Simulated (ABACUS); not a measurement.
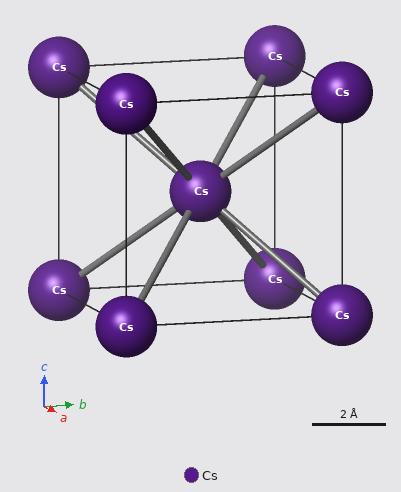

Fig. 1: The structure as given in the input (ball-and-stick view of the cell 2 times as large as that of the calculation, set on its symmetry axes, seen slightly off an axis). Near neighbours in the crystal (not all of them lie inside the picture): Cs has 8 Cs at 5.42 Å.

## Band-structure run, with input and output: Cs

Cs (Im-3m, 1 atom in the cell), computed with Kohn-Sham DFT of a periodic cell, r2SCAN, SG15 ONCV 1.2 PBE, no spin polarisation (ABACUS 3.10.1).

The structure derives from a Materials Project entry. It belongs to a series of runs on one base structure; here: bands on the converged density.

The program's output:
```
ABACUS v3.10.1

               Atomic-orbital Based Ab-initio Computation at UStc

 ------------------------------------------------------------------------------------

 READING GENERAL INFORMATION
                           global_out_dir = OUT.Cs/
                           global_in_card = INPUT
                               pseudo_dir = ./
                              orbital_dir = ./
                                    DSIZE = 4
                                    GSIZE = 1

 READING UNITCELL INFORMATION
                                    ntype = 1
                  lattice constant (Bohr) = 1.88973
              lattice constant (Angstrom) = 1

 READING ATOM TYPE 1
                               atom label = Cs
                      L=0, number of zeta = 3
                      L=1, number of zeta = 2
                      L=2, number of zeta = 2
             number of atom for this type = 1

                        TOTAL ATOM NUMBER = 1
DIRECT COORDINATES
    atom                   x                   y                   z     mag                  vx                  vy                  vz
taud_Cs1            0.0000000000        0.0000000000        0.0000000000  0.0000        0.0000000000        0.0000000000        0.0000000000

                          Volume (Bohr^3) = 826.515
                             Volume (A^3) = 122.477

 Lattice vectors: (Cartesian coordinate: in unit of a_0)
             -3.12847            +3.12847            +3.12847
             +3.12847            -3.12847            +3.12847
             +3.12847            +3.12847            -3.12847
 Reciprocal vectors: (Cartesian coordinate: in unit of 2 pi/a_0)
                   +0           +0.159823           +0.159823
            +0.159823                  +0           +0.159823
            +0.159823           +0.159823                  +0
 The esolver type has been set to : ksdft_lcao

                PAO radial cut off (Bohr) = 10

 Read in pseudopotential file is Cs_ONCV_PBE-1.2.upf
                     pseudopotential type = NC
          exchange-correlation functional = PBE
                 nonlocal core correction = 0
                        valence electrons = 9
                                     lmax = 2
                           number of zeta = 0
                     number of projectors = 6
                           L of projector = 0
                           L of projector = 0
                           L of projector = 1
                           L of projector = 1
                           L of projector = 2
                           L of projector = 2
 XC functional updated to : MGGA_X_R2SCAN+MGGA_C_R2SCAN
          exchange-correlation functional = MGGA_X_R2SCAN+MGGA_C_R2SCAN
     initial pseudo atomic orbital number = 0

 SETUP THE ELECTRONS NUMBER
            electron number of element Cs = 9
      total electron number of element Cs = 9
            AUTOSET number of electrons:  = 9
                           occupied bands = 5
                                   NLOCAL = 19
                                   NBANDS = 15
                                   NBANDS = 15
                                   NLOCAL = 19

%%%%%%%%%%%%%%%%%%%%%%%%%%%%%%%%%%%%%%%%%%%%%%%%%%%%%%%%%%%%%%%%%%%%%%%%%%%%%%%%%%%%%%%%%%%%%%%%%%%%%%%%%%
 Warning: the number of valence electrons in pseudopotential > 1 for Cs: [Xe] 6s1
 Pseudopotentials with additional electrons can yield (more) accurate outcomes, but may be less efficient.
 If you're confident that your chosen pseudopotential is appropriate, you can safely ignore this warning.
%%%%%%%%%%%%%%%%%%%%%%%%%%%%%%%%%%%%%%%%%%%%%%%%%%%%%%%%%%%%%%%%%%%%%%%%%%%%%%%%%%%%%%%%%%%%%%%%%%%%%%%%%%

 SETUP THE PLANE WAVE BASIS
 energy cutoff for charge/potential (unit:Ry) = 400
            fft grid for charge/potential = [ 72, 72, 72 ]
                        fft grid division = [ 3, 3, 3 ]
        big fft grid for charge/potential = [ 24, 24, 24 ]
                                     nbxx = 3456
                                     nrxx = 93312

 SETUP PLANE WAVES FOR CHARGE/POTENTIAL
                    number of plane waves = 111765
                         number of sticks = 3157

 PARALLEL PW FOR CHARGE/POTENTIAL
     PROC   COLUMNS(POT)             PW
        1            789          27941
        2            789          27941
        3            789          27941
        4            790          27942
 --------------- sum -------------------
        4           3157         111765
                            number of |g| = 644
                                  max |g| = 36.1693
                                  min |g| = 0

----------- Double Check Mixing Parameters Begin ------------
mixing_type: broyden
mixing_beta: 0.7
mixing_gg0: 1
mixing_gg0_min: 0.1
mixing_ndim: 8
----------- Double Check Mixing Parameters End ------------

 SETUP K-POINTS
                                    nspin = 1
                                   nkstot = 62
K-POINTS DIRECT COORDINATES
 KPOINTS    DIRECT_X    DIRECT_Y    DIRECT_Z  WEIGHT
       1  0.00000000  0.00000000  0.00000000  1.0000
       2  0.05000000 -0.05000000  0.05000000  1.0000
       3  0.10000000 -0.10000000  0.10000000  1.0000
       4  0.15000000 -0.15000000  0.15000000  1.0000
       5  0.20000000 -0.20000000  0.20000000  1.0000
       6  0.25000000 -0.25000000  0.25000000  1.0000
       7  0.30000000 -0.30000000  0.30000000  1.0000
       8  0.35000000 -0.35000000  0.35000000  1.0000
       9  0.40000000 -0.40000000  0.40000000  1.0000
      10  0.45000000 -0.45000000  0.45000000  1.0000
      11  0.50000000 -0.50000000  0.50000000  1.0000
      12  0.45000000 -0.45000000  0.50000000  1.0000
      13  0.40000000 -0.40000000  0.50000000  1.0000
      14  0.35000000 -0.35000000  0.50000000  1.0000
      15  0.30000000 -0.30000000  0.50000000  1.0000
      16  0.25000000 -0.25000000  0.50000000  1.0000
      17  0.20000000 -0.20000000  0.50000000  1.0000
      18  0.15000000 -0.15000000  0.50000000  1.0000
      19  0.10000000 -0.10000000  0.50000000  1.0000
      20  0.05000000 -0.05000000  0.50000000  1.0000
      21  0.00000000  0.00000000  0.50000000  1.0000
      22  0.00000000  0.00000000  0.45000000  1.0000
      23  0.00000000  0.00000000  0.40000000  1.0000
      24  0.00000000  0.00000000  0.35000000  1.0000
      25  0.00000000  0.00000000  0.30000000  1.0000
      26  0.00000000  0.00000000  0.25000000  1.0000
      27  0.00000000  0.00000000  0.20000000  1.0000
      28  0.00000000  0.00000000  0.15000000  1.0000
      29  0.00000000  0.00000000  0.10000000  1.0000
      30  0.00000000  0.00000000  0.05000000  1.0000
[... 32 further k points ...]

           k-point number in this process = 62
       minimum distributed K point number = 62

[... K-POINTS CARTESIAN COORDINATES: 62 rows ...]

[... K-POINTS DIRECT COORDINATES: 62 rows ...]

 SETUP PLANE WAVES FOR WAVE FUNCTIONS
     energy cutoff for wavefunc (unit:Ry) = 100
              fft grid for wave functions = [ 72, 72, 72 ]
                    number of plane waves = 16295
                         number of sticks = 871

 PARALLEL PW FOR WAVE FUNCTIONS
     PROC   COLUMNS(POT)             PW
        1            218           4074
        2            218           4074
        3            218           4074
        4            217           4073
 --------------- sum -------------------
        4            871          16295

 SET NONLOCAL PSEUDOPOTENTIAL PROJECTORS
 max number of nonlocal projetors among all species is 6

 -------------------------------------------
 NONSELF-CONSISTENT
 -------------------------------------------

 SETUP SEARCHING RADIUS FOR PROGRAM TO SEARCH ADJACENT ATOMS
                  longest orb rcut (Bohr) = 10
   longest nonlocal projector rcut (Bohr) = 2.62
                     search radius (Bohr) = 25.2
              searching radius is (Bohr)) = 25.2
         searching radius unit is (Bohr)) = 1.89
                         PeriodicBoundary = 1
                        Radius(unit:lat0) = 13.4
                                   glayer = [ 5, 5, 5 ]
                             glayer_minus = [ 4, 4, 4 ]

Find the coordinate range of the input atom(unit:lat0).
                                  min_tau = [ -37.5, -37.5, -37.5 ]
                                  max_tau = [ 37.5, 37.5, 37.5 ]
                                BoxNumber = [ 9, 9, 9 ]

 SETUP EXTENDED REAL SPACE GRID FOR GRID INTEGRATION
                          real space grid = [ 72, 72, 72 ]
                 big cell numbers in grid = [ 24, 24, 24 ]
             meshcell numbers in big cell = [ 3, 3, 3 ]
                        extended fft grid = [ 29, 29, 29 ]
                dimension of extened grid = [ 83, 83, 83 ]
                            UnitCellTotal = 125
              Atom number in sub-FFT-grid = 1
    Local orbitals number in sub-FFT-grid = 19
                                ParaV.nnr = 6500
                                 init_chg = file
 try to read charge from file
 Read in the charge density: OUT.Cs//Cs-CHARGE-DENSITY.restart
 try to read kinetic energy density from file
 Read in the kinetic energy density: OUT.Cs//Cs-TAU-DENSITY.restart

 LCAO ALGORITHM --------------- ION=   1  ELEC=   1--------------------------------
[... levels at 62 k points of this process ...]

 Density error is 0.00000000000
----------------------------------------------------------
     Energy           Rydberg                 eV
----------------------------------------------------------
 E_KohnSham     -40.4098218576       -549.8038324283
 E_KS(sigma->0) -40.4096278450       -549.8011927515
 E_Harris       -40.4098218576       -549.8038324283
 E_band         -7.2827633264        -99.0870784240
 E_one_elec     -19.5544090178       -266.0513836649
 E_Hartree      10.3704457544        141.0971530597
 E_xc           -6.2947539159        -85.6445207644
 E_Ewald        -24.9307166531       -339.1998017051
 E_entropy(-TS) -0.0003880252        -0.0052793537
 E_descf        0.0000000000         0.0000000000
 E_exx          0.0000000000         0.0000000000
 E_Fermi        0.1817979854         2.4734884860
----------------------------------------------------------

 charge density convergence is achieved
 final etot is -549.80383243 eV
 EFERMI = 2.4734884860 eV

 STATE ENERGY(eV) AND OCCUPATIONS    NSPIN == 1
 1/62 kpoint (Cartesian) = 0.0000 0.0000 0.0000 (3507 pws)
       1       -22.8520      0.0322581
       2       -9.08416      0.0322581
       3       -9.08416      0.0322581
       4       -9.08416      0.0322581
       5       0.395911      0.0322581
       6        4.83934    9.10053e-23
       7        4.83934    9.10053e-23
       8        4.83934    9.10053e-23
       9        5.79584    4.47765e-31
      10        5.79584    4.47765e-31
      11        13.3683        0.00000
      12        13.3683        0.00000
      13        13.8117        0.00000
      14        14.1943        0.00000
      15        14.1943        0.00000

 2/62 kpoint (Cartesian) = 0.0000 0.015982 0.0000 (3492 pws)
       1       -22.8517      0.0322581
       2       -9.08800      0.0322581
       3       -9.08599      0.0322581
       4       -9.08599      0.0322581
       5       0.452123      0.0322581
       6        4.81798    1.39520e-22
       7        4.81798    1.39520e-22
       8        4.87240    4.69836e-23
       9        5.68565    4.05645e-30
      10        5.84991    1.51858e-31
      11        12.7643        0.00000
      12        12.9700        0.00000
      13        13.5322        0.00000
      14        13.5322        0.00000
      15        13.5968        0.00000

 3/62 kpoint (Cartesian) = 0.0000 0.031965 0.0000 (3489 pws)
       1       -22.8510      0.0322581
       2       -9.09856      0.0322581
       3       -9.09132      0.0322581
       4       -9.09132      0.0322581
       5       0.619201      0.0322581
       6        4.76277    4.20943e-22
       7        4.76277    4.20943e-22
       8        4.97085    6.55893e-24
       9        5.37103    2.19223e-27
      10        5.98623    9.93988e-33
      11        11.7688    5.89692e-83
      12        12.1439    3.25644e-86
      13        12.5858        0.00000
      14        12.5858        0.00000
      15        14.1178        0.00000

 4/62 kpoint (Cartesian) = 0.0000 0.047947 0.0000 (3496 pws)
       1       -22.8499      0.0322581
       2       -9.11334      0.0322581
       3       -9.09973      0.0322581
       4       -9.09973      0.0322581
       5       0.893193      0.0322581
       6        4.69980    1.48303e-21
       7        4.69980    1.48303e-21
       8        4.91490    2.00833e-23
       9        5.13232    2.59585e-25
      10        6.12118    6.68680e-34
      11        10.9560    6.77053e-76
      12        11.4295    5.22514e-80
      13        11.6710    4.16874e-82
      14        11.6710    4.16874e-82
      15        14.6129        0.00000

 5/62 kpoint (Cartesian) = 0.0000 0.063929 0.0000 (3479 pws)
       1       -22.8485      0.0322581
       2       -9.12916      0.0322581
       3       -9.11051      0.0322581
       4       -9.11051      0.0322581
       5        1.26744      0.0322581
       6        4.41580    4.34452e-19
       7        4.66924    2.73283e-21
       8        4.66924    2.73283e-21
       9        5.35205    3.20424e-27
      10        6.13102    5.49169e-34
      11        10.3258    2.01586e-70
      12        10.8685    3.89253e-75
      13        10.8685    3.89253e-75
      14        11.0006    2.77337e-76
      15        14.5674        0.00000

 6/62 kpoint (Cartesian) = 0.0000 0.079911 0.0000 (3474 pws)
       1       -22.8470      0.0322581
       2       -9.14314      0.0322581
       3       -9.12268      0.0322581
       4       -9.12268      0.0322581
       5        1.72489      0.0322581
       6        3.95283    4.56323e-15
       7        4.71906    1.00888e-21
       8        4.71906    1.00888e-21
       9        5.62112    1.47443e-29
      10        5.91095    4.47972e-32
      11        9.83357    3.79993e-66
      12        10.1976    2.61869e-69
      13        10.1976    2.61869e-69
      14        10.7984    1.58396e-74
      15        14.6207        0.00000

[... levels at 56 further k points ...]

 --------------------------------------------
 !FINAL_ETOT_IS -549.8038324283330 eV
 --------------------------------------------

 Output bands in file: OUT.Cs/BANDS_1.dat
```

Standard output:
```
ABACUS v3.10.1

               Atomic-orbital Based Ab-initio Computation at UStc

 dft_functional readin is: MGGA_X_R2SCAN+MGGA_C_R2SCAN
 dft_functional in pseudopot file is: PBE
 Please make sure this is what you need

%%%%%%%%%%%%%%%%%%%%%%%%%%%%%%%%%%%%%%%%%%%%%%%%%%%%%%%%%%%%%%%%%%%%%%%%%%%%%%%%%%%%%%%%%%%%%%%%%%%%%%%%%
 Warning: the number of valence electrons in pseudopotential > 1 for Cs: [Xe] 6s1
 Pseudopotentials with additional electrons can yield (more) accurate outcomes, but may be less efficient.
 If you're confident that your chosen pseudopotential is appropriate, you can safely ignore this warning.
%%%%%%%%%%%%%%%%%%%%%%%%%%%%%%%%%%%%%%%%%%%%%%%%%%%%%%%%%%%%%%%%%%%%%%%%%%%%%%%%%%%%%%%%%%%%%%%%%%%%%%%%%

 UNIFORM GRID DIM        : 72 * 72 * 72
 UNIFORM GRID DIM(BIG)   : 24 * 24 * 24
func,idMGGA_X_R2SCAN 497
func,idMGGA_C_R2SCAN 498
 ---------------------------------------------------------
 ---------------------------------------------------------
 SPIN    KPOINTS         PROCESSORS  THREADS     NBASE
 1       62              4           4           19
 ---------------------------------------------------------
 Use Systematically Improvable Atomic bases
 ---------------------------------------------------------
 ELEMENT ORBITALS        NBASE       NATOM       XC
 Cs      3s2p2d-10au     19          1
 ---------------------------------------------------------
 Initial plane wave basis and FFT box
 ---------------------------------------------------------
 -------------------------------------------
 NONSELF-CONSISTENT :
 -------------------------------------------
 START CHARGE      : file
 ITER       ETOT/eV          EDIFF/eV         DRHO         DKIN     TIME/s
 GE1     -5.49803832e+02   0.00000000e+00   0.0000e+00   0.0000e+00   0.43
```

The run was set up as follows.

Input file:
```
INPUT_PARAMETERS
suffix              Cs
calculation         nscf
basis_type          lcao
pseudo_dir          ./
orbital_dir         ./
symmetry            -1
dft_functional      MGGA_X_R2SCAN+MGGA_C_R2SCAN
ecutwfc             100.0
pseudo_rcut         10
nspin               1
nbands              15
ks_solver           genelpa
smearing_method     fd
smearing_sigma      0.00367493
scf_thr             1e-07
scf_nmax            100
mixing_type         broyden
mixing_beta         0.7
mixing_tau          1
init_chg            file
out_band            1
```

File STRU:
```
ATOMIC_SPECIES
Cs 132.9055 Cs_ONCV_PBE-1.2.upf

NUMERICAL_ORBITAL
Cs_confined-atom_10au_3s2p2d.orb

LATTICE_CONSTANT
1.8897261246

LATTICE_VECTORS
-3.1284650600 3.1284650600 3.1284650600
3.1284650600 -3.1284650600 3.1284650600
3.1284650600 3.1284650600 -3.1284650600

ATOMIC_POSITIONS
Direct

Cs
0.0
1
0.0000000000 0.0000000000 0.0000000000 1 1 1
```

File KPT:
```
K_POINTS
8
Line
0.00000000 0.00000000 0.00000000 10 // G
0.50000000 -0.50000000 0.50000000 10 // H
0.00000000 0.00000000 0.50000000 10 // N
0.00000000 0.00000000 0.00000000 10 // G
0.25000000 0.25000000 0.25000000 10 // P
0.50000000 -0.50000000 0.50000000 1 // H
0.25000000 0.25000000 0.25000000 10 // P
0.00000000 0.00000000 0.50000000 1 // N
```

Command:
```bash
OMP_NUM_THREADS=1 mpirun -np 4 abacus > log
```

Results in brief:

- outcome: converged
- space group (tolerance 0.01 Å): Im-3m (229)
- electrons treated: 9
- Fermi energy of the self-consistent step: 2.325 eV
- hardware: 4 threads of AMD EPYC (Zen 5), 16 GiB of memory available, shared host
- wall time: 0.78 s (CPU time 3 s)
- peak memory: 0.52 GiB

Notes:

Points of doubt noted for this run: home made orbitals.
